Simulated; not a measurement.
Geometry relaxation, with input and output: Ti$_{3}$O (part 3 of 3)

The same run, continued: Ti$_{3}$O (P312, 24 atoms in the cell); DFT PBEsol, scalar-relativistic, plane waves, PAW, no spin polarisation; cutoff 420 eV, 12×12×4 k-mesh, Gaussian smearing of 0.1 eV. The structure derives from a Materials Project entry.

Geometry of the input (Å; fractional positions):
```
5.1353  0.0000  0.0000
-2.5677  4.4473  0.0000
0.0000  0.0000  14.2353
Ti 0.6617  0.6613  0.2555
Ti 0.6622  0.6621  0.9215
Ti 0.6672  0.9947  0.4115
Ti 0.6672  0.6725  0.5885
Ti 0.3379  0.3378  0.0785
Ti 0.6622  0.0001  0.0785
Ti 0.3379  0.0001  0.9215
Ti 0.9995  0.6613  0.7445
Ti 0.0053  0.6725  0.4115
Ti 0.9995  0.3383  0.2555
Ti 0.3387  0.0005  0.2555
Ti 0.0053  0.3328  0.5885
Ti 0.6617  0.0005  0.7445
Ti 0.9999  0.3378  0.9215
Ti 0.9999  0.6621  0.0785
Ti 0.3387  0.3383  0.7445
Ti 0.3275  0.9947  0.5885
Ti 0.3275  0.3328  0.4115
O  0.3333  0.6667  0.1668
O  0.6667  0.3333  0.8331
O  0.6667  0.3333  0.1669
O  0.3333  0.6667  0.8332
O  0.0000  0.0000  0.5000
O  0.3333  0.6667  0.5000
```

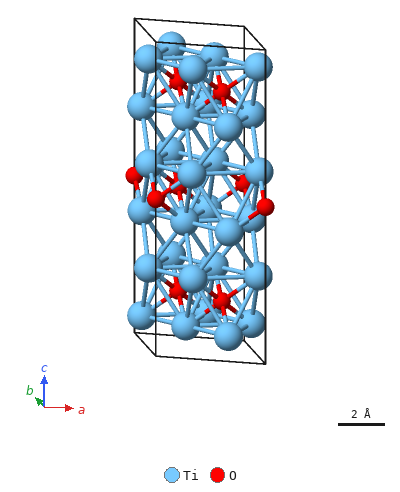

Fig. 1: The geometry at step 6 of the log (ball-and-stick view of the cell of the calculation, seen slightly off an axis).

Output, continued
```
  k-point 2: bands = ["-41.9659", "-41.9644", "-41.9213", "-41.8816", "-41.8384", "-41.8341", "-41.8222", "-41.8222", "-41.8178", "-41.8178", "-41.8168", "-41.8168", "-41.8126", "-41.8126", "-41.8061", "-41.8061", "-41.8061", "-41.8061", "-18.7833", "-18.7784", "-18.6294", "-18.6095", "-18.5766", "-18.5766", "-18.5597", "-18.5220", "-18.5220", "-18.4994", "-18.4719", "-18.4719", "-18.4557", "-18.4360", "-18.4360", "-18.4283", "-18.4062", "-18.3979", "-18.3979", "-18.3955", "-18.3955", "-18.3561", "-18.3275", "-18.2779", "-18.2764", "-18.2267", "-18.2244", "-18.2244", "-18.2004", "-18.2004", "-18.1791", "-18.1715", "-18.1598", "-18.1598", "-18.1427", "-18.1427", "-18.0999", "-18.0999", "-18.0767", "-18.0767", "-18.0251", "-18.0251", "-18.0074", "-18.0074", "-17.9996", "-17.9996", "-17.9950", "-17.9909", "-17.9545", "-17.9545", "-17.9435", "-17.9435", "-17.9290", "-17.9290", "-6.1814", "-6.1691", "-6.1361", "-5.8834", "-5.8680", "-5.8613", "6.8410", "7.0615", "7.0838", "7.1074", "7.1074", "7.1342", "7.1342", "7.1582", "7.1582", "7.7792", "7.8068", "7.8296", "7.9054", "7.9054", "7.9148", "7.9148", "7.9493", "7.9493", "10.4050", "10.4065", "12.0009", "12.1537", "13.0415", "13.0487", "13.1564", "13.2082", "13.2288", "13.4786", "13.4786", "13.4929", "13.4929", "13.4965", "13.5471", "13.6829", "13.6829", "13.7943", "13.8022", "13.8022", "13.9664", "14.1056", "14.1179", "14.1179", "14.1462", "14.1462", "14.1809", "14.4659", "14.4659", "14.7137", "14.7137", "14.8692", "14.8692", "15.0958", "15.0958", "15.3700", "15.3929", "15.4537", "15.4544", "15.4544", "15.4550", "15.4550", "16.1025", "16.1025", "16.1221", "16.1221", "16.3230", "16.3230", "16.3574", "16.4296", "16.4588", "16.4588", "16.5246", "16.5246", "16.6235", "16.6235"]
  k-point 68: bands = ["-41.8890", "-41.8868", "-41.8810", "-41.8781", "-41.8718", "-41.8701", "-41.8622", "-41.8577", "-41.8551", "-41.8309", "-41.8289", "-41.8246", "-41.8137", "-41.8115", "-41.8076", "-41.8028", "-41.8006", "-41.7993", "-18.7137", "-18.6940", "-18.6673", "-18.6559", "-18.6110", "-18.5961", "-18.5755", "-18.5678", "-18.5328", "-18.5183", "-18.4990", "-18.4872", "-18.4815", "-18.4615", "-18.4418", "-18.4139", "-18.4016", "-18.3936", "-18.3532", "-18.3489", "-18.3245", "-18.2832", "-18.2746", "-18.2240", "-18.2211", "-18.2093", "-18.2068", "-18.1984", "-18.1812", "-18.1750", "-18.1568", "-18.1444", "-18.1418", "-18.1355", "-18.1258", "-18.1179", "-18.0999", "-18.0929", "-18.0928", "-18.0905", "-18.0870", "-18.0625", "-18.0591", "-18.0432", "-18.0279", "-18.0183", "-18.0182", "-18.0172", "-18.0011", "-17.9889", "-17.9828", "-17.9819", "-17.9441", "-17.9440", "-6.0321", "-6.0147", "-6.0039", "-6.0037", "-5.9917", "-5.9792", "6.7183", "6.7478", "6.8154", "7.3325", "7.3860", "7.4148", "7.4166", "7.4567", "7.4669", "7.5443", "7.5631", "7.5657", "7.5762", "7.5828", "7.6099", "8.2236", "8.2286", "8.2630", "11.9183", "12.0288", "12.2496", "12.3936", "12.5514", "12.6426", "12.6718", "12.6723", "12.6932", "12.9348", "12.9741", "13.0463", "13.1165", "13.1410", "13.1658", "13.3289", "13.3429", "13.3573", "13.7312", "13.7346", "13.7512", "13.8101", "13.9841", "14.0726", "14.1400", "14.1521", "14.1677", "14.2426", "14.2670", "14.2753", "14.4841", "14.7538", "15.0713", "15.3406", "15.3879", "15.4543", "15.5410", "15.6028", "15.6225", "15.8490", "15.8669", "15.9014", "15.9613", "16.0194", "16.0337", "16.2509", "16.2636", "16.3544", "16.4561", "16.6698", "16.6736", "16.6838", "16.6919", "16.8782", "16.9835", "17.0490"]
--- Relaxed structure (6 steps of the walk, 6 accepted, 2 SCFs on fresh bases) ---
  F+E_penalty+E_count = -47915.42154781 eV   max|allowed force component| = 8.451e-4 eV/Å   (the final SCF, on the basis selected at the relaxed cell)
  cell:  # Å, volume = 316.8757 Å³
    - [5.097094822148022, 2.865251933968199e-11, -1.7207490615597283e-18]
    - [-2.548547411098825, 4.4142136014639854, 1.2596757401627262e-18]
    - [-4.7699741731300614e-18, 1.2781107276573215e-18, 14.083572830167462]
  atoms:
    - { symbol: Ti, position: [0.6615212742535299, 0.6610371105178138, 0.25471689019223187] }
    - { symbol: Ti, position: [0.6617892826291878, 0.6617114524381442, 0.9205153431219089] }
    - { symbol: Ti, position: [0.6671819437553944, 0.994538738610327, 0.41244505236271256] }
    - { symbol: Ti, position: [0.6671819437553944, 0.6726432051450671, 0.5875549476372872] }
    - { symbol: Ti, position: [0.33828854756185556, 0.338210717370812, 0.07948465687809109] }
    - { symbol: Ti, position: [0.6617892826291879, 7.783019104361127e-5, 0.07948465687809109] }
    - { symbol: Ti, position: [0.3382885475618556, 7.783019104361126e-5, 0.9205153431219089] }
    - { symbol: Ti, position: [0.9995158362642838, 0.6610371105178138, 0.7452831098077681] }
    - { symbol: Ti, position: [0.005461261389672678, 0.6726432051450671, 0.41244505236271256] }
    - { symbol: Ti, position: [0.9995158362642839, 0.33847872574647003, 0.25471689019223187] }
    - { symbol: Ti, position: [0.33896288948218634, 0.0004841637357162181, 0.25471689019223187] }
    - { symbol: Ti, position: [0.005461261389672651, 0.3328180562446056, 0.5875549476372872] }
    - { symbol: Ti, position: [0.66152127425353, 0.00048416373571621806, 0.7452831098077681] }
    - { symbol: Ti, position: [0.9999221698089564, 0.33821071737081204, 0.9205153431219089] }
    - { symbol: Ti, position: [0.9999221698089564, 0.6617114524381444, 0.07948465687809109] }
    - { symbol: Ti, position: [0.33896288948218634, 0.33847872574647003, 0.7452831098077681] }
    - { symbol: Ti, position: [0.32735679485493285, 0.9945387386103273, 0.5875549476372872] }
    - { symbol: Ti, position: [0.32735679485493285, 0.3328180562446055, 0.41244505236271256] }
    - { symbol: O, position: [0.33333333333333337, 0.6666666666666665, 0.16688747859945058] }
    - { symbol: O, position: [0.6666666666666667, 0.3333333333333333, 0.8329814411035924] }
    - { symbol: O, position: [0.6666666666666667, 0.3333333333333333, 0.16701855889640738] }
    - { symbol: O, position: [0.33333333333333337, 0.6666666666666665, 0.8331125214005491] }
    - { symbol: O, position: [-2.1945983448363984e-18, 2.9255752415321925e-19, 0.49999999999999994] }
    - { symbol: O, position: [0.33333333333333337, 0.6666666666666665, 0.49999999999999994] }
```

Trajectory as extended XYZ (Å, eV, eV/Å), 4 of the 8 frames kept, from step=1 to step=8
```
24
Lattice="5.1353 0.0000 0.0000 -2.5677 4.4473 0.0000 0.0000 0.0000 14.2353" Properties=species:S:1:pos:R:3:forces:R:3 step=1 energy=-47915.27123 pressure_GPa=-4.50
Ti    1.7003    2.9409    3.6376   -0.0593  -0.0956  -0.2296
Ti    1.7005    2.9447   13.1184   -0.0660  -0.1120  -0.2447
Ti    0.8721    4.4239    5.8574    0.0473  -0.0985   0.2401
Ti    1.6996    2.9907    8.3780   -0.0617   0.0902  -0.2401
Ti    0.8677    1.5023    1.1169    0.0640   0.1131   0.2447
Ti    3.4005    0.0003    1.1169   -0.1300  -0.0012   0.2447
Ti    1.7349    0.0003   13.1184    0.1300  -0.0012  -0.2447
Ti    3.4350    2.9409   10.5977    0.0593  -0.0956   0.2296
Ti   -1.6996    2.9907    5.8574    0.0617   0.0902   0.2401
Ti    4.2644    1.5044    3.6376   -0.0532   0.0991  -0.2296
Ti    1.7383    0.0020    3.6376    0.1125  -0.0035  -0.2296
Ti   -0.8275    1.4801    8.3780    0.1089   0.0083  -0.2401
Ti    3.3970    0.0020   10.5977   -0.1125  -0.0035   0.2296
Ti    4.2676    1.5023   13.1184   -0.0640   0.1131  -0.2447
Ti    3.4348    2.9447    1.1169    0.0660  -0.1120   0.2447
Ti    0.8709    1.5044   10.5977    0.0532   0.0991   0.2296
Ti   -0.8721    4.4239    8.3780   -0.0473  -0.0985  -0.2401
Ti    0.8275    1.4801    5.8574   -0.1089   0.0083   0.2401
O     0.0000    2.9649    2.3743    0.0000   0.0000  -0.0081
O     2.5677    1.4824   11.8588    0.0000   0.0000  -0.0041
O     2.5677    1.4824    2.3765    0.0000   0.0000   0.0041
O     0.0000    2.9649   11.8610    0.0000   0.0000   0.0081
O     0.0000    0.0000    7.1177    0.0000   0.0000   0.0000
O     0.0000    2.9649    7.1177    0.0000   0.0000   0.0000
24
Lattice="5.0945 0.0000 0.0000 -2.5472 4.4120 0.0000 0.0000 0.0000 14.1065" Properties=species:S:1:pos:R:3:forces:R:3 step=3 energy=-47915.42476 pressure_GPa=-0.24
Ti    1.6873    2.9185    3.5994   -0.0222  -0.0323  -0.1022
Ti    1.6870    2.9214   12.9922   -0.0206  -0.0384  -0.1054
Ti    0.8641    4.3902    5.8116    0.0217  -0.0398   0.1051
Ti    1.6868    2.9652    8.2949   -0.0236   0.0387  -0.1051
Ti    0.8608    1.4903    1.1143    0.0230   0.0371   0.1054
Ti    3.3735    0.0003    1.1143   -0.0436   0.0014   0.1054
Ti    1.7210    0.0003   12.9922    0.0436   0.0014  -0.1054
Ti    3.4072    2.9185   10.5071    0.0222  -0.0323   0.1022
Ti   -1.6868    2.9652    5.8116    0.0236   0.0387   0.1051
Ti    4.2311    1.4915    3.5994   -0.0169   0.0354  -0.1022
Ti    1.7233    0.0020    3.5994    0.0391  -0.0031  -0.1022
Ti   -0.8227    1.4686    8.2949    0.0454   0.0011  -0.1051
Ti    3.3712    0.0020   10.5071   -0.0391  -0.0031   0.1022
Ti    4.2337    1.4903   12.9922   -0.0230   0.0371  -0.1054
Ti    3.4075    2.9214    1.1143    0.0206  -0.0384   0.1054
Ti    0.8634    1.4915   10.5071    0.0169   0.0354   0.1022
Ti   -0.8641    4.3902    8.2949   -0.0217  -0.0398  -0.1051
Ti    0.8227    1.4686    5.8116   -0.0454   0.0011   0.1051
O     0.0000    2.9413    2.3541    0.0000   0.0000  -0.0039
O     2.5472    1.4707   11.7499    0.0000   0.0000   0.0058
O     2.5472    1.4707    2.3566    0.0000   0.0000  -0.0058
O     0.0000    2.9413   11.7524    0.0000   0.0000   0.0039
O     0.0000    0.0000    7.0533    0.0000   0.0000   0.0000
O     0.0000    2.9413    7.0533    0.0000   0.0000   0.0000
24
Lattice="5.0978 0.0000 0.0000 -2.5489 4.4148 0.0000 0.0000 0.0000 14.0844" Properties=species:S:1:pos:R:3:forces:R:3 step=6 energy=-47915.42158 pressure_GPa=-0.06
Ti    1.6874    2.9185    3.5875   -0.0017  -0.0027   0.0005
Ti    1.6870    2.9213   12.9648   -0.0006  -0.0010   0.0009
Ti    0.8661    4.3908    5.8091    0.0010  -0.0021  -0.0004
Ti    1.6867    2.9695    8.2753   -0.0013   0.0019   0.0004
Ti    0.8625    1.4931    1.1196    0.0006   0.0010  -0.0009
Ti    3.3734    0.0004    1.1196   -0.0011   0.0000  -0.0009
Ti    1.7243    0.0004   12.9648    0.0011   0.0000   0.0009
Ti    3.4103    2.9185   10.4970    0.0017  -0.0027  -0.0005
Ti   -1.6867    2.9695    5.8091    0.0013   0.0019  -0.0004
Ti    4.2326    1.4942    3.5875   -0.0015   0.0028   0.0005
Ti    1.7266    0.0021    3.5875    0.0031  -0.0001   0.0005
Ti   -0.8206    1.4693    8.2753    0.0023   0.0002   0.0004
Ti    3.3712    0.0021   10.4970   -0.0031  -0.0001  -0.0005
Ti    4.2353    1.4931   12.9648   -0.0006   0.0010   0.0009
Ti    3.4107    2.9213    1.1196    0.0006  -0.0010  -0.0009
Ti    0.8651    1.4942   10.4970    0.0015   0.0028  -0.0005
Ti   -0.8661    4.3908    8.2753   -0.0010  -0.0021   0.0004
Ti    0.8206    1.4693    5.8091   -0.0023   0.0002  -0.0004
O     0.0000    2.9432    2.3505    0.0000   0.0000   0.0018
O     2.5489    1.4716   11.7319    0.0000   0.0000   0.0021
O     2.5489    1.4716    2.3525    0.0000   0.0000  -0.0021
O     0.0000    2.9432   11.7340    0.0000   0.0000  -0.0018
O     0.0000    0.0000    7.0422    0.0000   0.0000   0.0000
O     0.0000    2.9432    7.0422    0.0000   0.0000   0.0000
24
Lattice="5.0971 0.0000 0.0000 -2.5485 4.4142 0.0000 0.0000 0.0000 14.0836" Properties=species:S:1:pos:R:3:forces:R:3 step=8 energy=-47915.42155 pressure_GPa=-0.00
Ti    1.6872    2.9180    3.5873   -0.0002   0.0001   0.0001
Ti    1.6868    2.9209   12.9641    0.0002  -0.0001   0.0000
Ti    0.8661    4.3901    5.8087    0.0000   0.0000  -0.0001
Ti    1.6864    2.9692    8.2749    0.0000   0.0000   0.0001
Ti    0.8623    1.4929    1.1194    0.0002  -0.0001   0.0000
Ti    3.3730    0.0003    1.1194    0.0000   0.0002   0.0000
Ti    1.7241    0.0003   12.9641    0.0000   0.0002   0.0000
Ti    3.4099    2.9180   10.4962    0.0002   0.0001  -0.0001
Ti   -1.6864    2.9692    5.8087    0.0000   0.0000  -0.0001
Ti    4.2320    1.4941    3.5873    0.0002   0.0001   0.0001
Ti    1.7265    0.0021    3.5873    0.0000  -0.0002   0.0001
Ti   -0.8204    1.4691    8.2749    0.0000   0.0000   0.0001
Ti    3.3706    0.0021   10.4962    0.0000  -0.0002  -0.0001
Ti    4.2348    1.4929   12.9641   -0.0002  -0.0001   0.0000
Ti    3.4103    2.9209    1.1194   -0.0002  -0.0001   0.0000
Ti    0.8651    1.4941   10.4962   -0.0002   0.0001  -0.0001
Ti   -0.8661    4.3901    8.2749    0.0000   0.0000   0.0001
Ti    0.8204    1.4691    5.8087    0.0000   0.0000  -0.0001
O     0.0000    2.9428    2.3504    0.0000   0.0000   0.0006
O     2.5485    1.4714   11.7314    0.0000   0.0000   0.0008
O     2.5485    1.4714    2.3522    0.0000   0.0000  -0.0008
O     0.0000    2.9428   11.7332    0.0000   0.0000  -0.0006
O     0.0000    0.0000    7.0418    0.0000   0.0000   0.0000
O     0.0000    2.9428    7.0418    0.0000   0.0000   0.0000
```

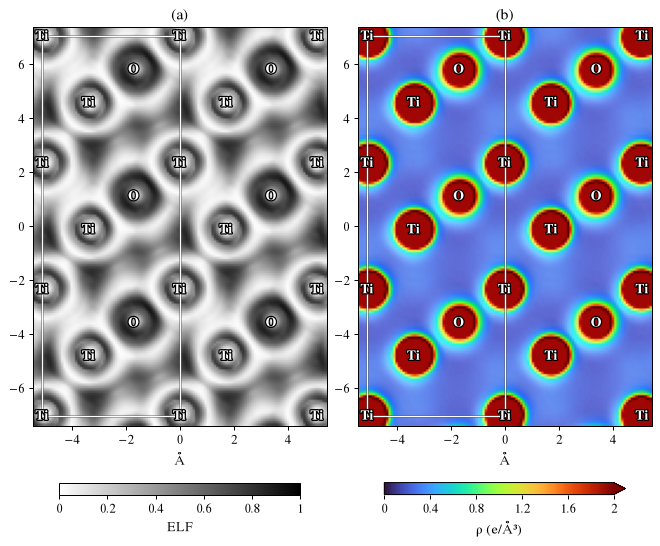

Fig. 2: (a) electron localisation function; (b) valence electron density on the (010) plane of the conventional cell. Ti–O (2.09 Å): ρ is about 0.48 e/Å³ halfway; the ELF is about 0.10 at the midpoint; a polar contact without a shared pair, in a metal. Ti–Ti (2.83 Å): ρ is about 0.21 e/Å³ halfway; the ELF is about 0.20 at the midpoint; no localised pair between them. Ti–Ti (3.01 Å): the density is about 0.17 e/Å³ at the midpoint; the ELF is about 0.15 at the midpoint (no localised pair between them). Away from the nuclei the density in this plane falls to 0.16 e/Å³ at its lowest.  The strong features right at Ti lie inside the PAW spheres (semicore, d or f shells) and say nothing about bonding. The plotted fields are those of the smooth pseudo-waves, so they aren't physical inside the PAW spheres.

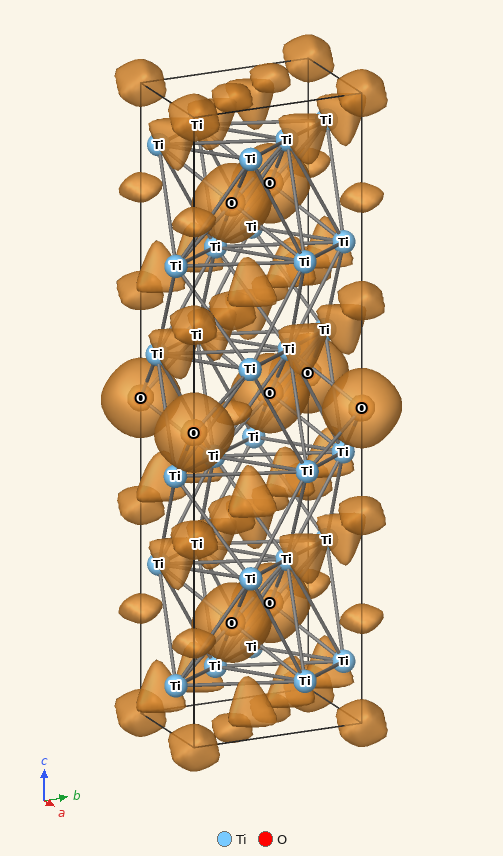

Fig. 3: Isosurface of the ELF at 0.6 (orange), seen slightly off an axis. Core shells and regions of very low density are left out. Sticks mark near contacts. The outline is the cell set on symmetry axes. Along the contacts the grid gives the following. Ti–O (2.09 Å): the ELF is about 0.15 at the midpoint (no shared pair; the contact is polar). Ti–Ti (2.78 Å): the ELF is about 0.30 at the midpoint (no shared electron pair).

Time and hardware: the PBEsol cell relaxation behind this (24 atoms in its input) took 22 min on 4 threads of Arm Neoverse V1, with a peak memory of 3 GiB. The command was `dft run input.yaml --threads 4 --pin off --max-ram 10240MiB --backend cpu --events-out ev --progress --plain --runs-dir out`. The host was shared, and the program was a development build.
